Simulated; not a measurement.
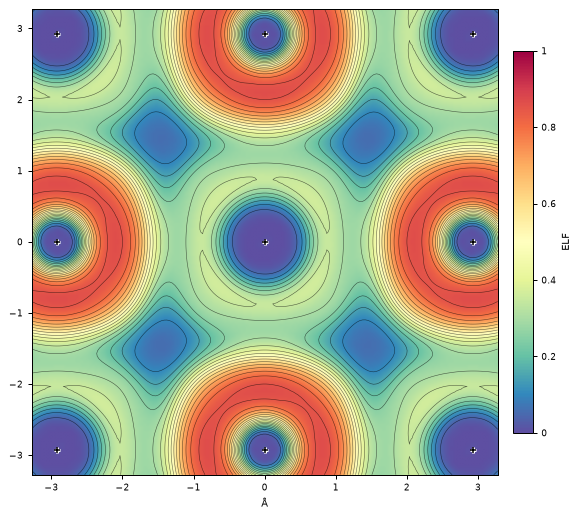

The electron localisation function on a plane through atoms (crosses mark nuclei in the plane).

The calculation used DFT PBE, scalar-relativistic, plane waves, PAW.

Candidates:
A. MnS, a = 5.09 Å, b = 5.09 Å, c = 5.09 Å, α = 90.00°, β = 90.00°, γ = 90.00°. Space group Fm-3m; spin-polarised.
B. SnS, a = 5.85 Å, b = 5.85 Å, c = 5.85 Å, α = 90.00°, β = 90.00°, γ = 90.00°. Space group Fm-3m.
C. P, a = 3.45 Å, b = 3.45 Å, c = 3.71 Å, α = 62.28°, β = 62.28°, γ = 60.00°. Space group P-1; a structure from a database of computed crystals, not necessarily the ambient phase; changed on purpose from its base cell (one atom moved); not relaxed (largest force 1.9 eV/Å); computed pressure about 7 GPa in this cell.

**Which system is this?**

Candidate B: SnS on the (001) plane of the conventional cell, which holds Sn and S. Sn–S (2.93 Å): the ELF peaks at about 0.85 in the valence shell of S, 0.8 Å from its nucleus, and drops to about 0.30 between the two atoms.

Wall time of the runs with 2 atoms in the input: PBE cell relaxation (2 runs), 8.2 to 28 s each; PBE single point, 19 s. They ran on one thread of Arm Neoverse V2 (where recorded). The times give a sense of scale, and aren't a controlled comparison. Some hosts were shared, and the program was a development build.
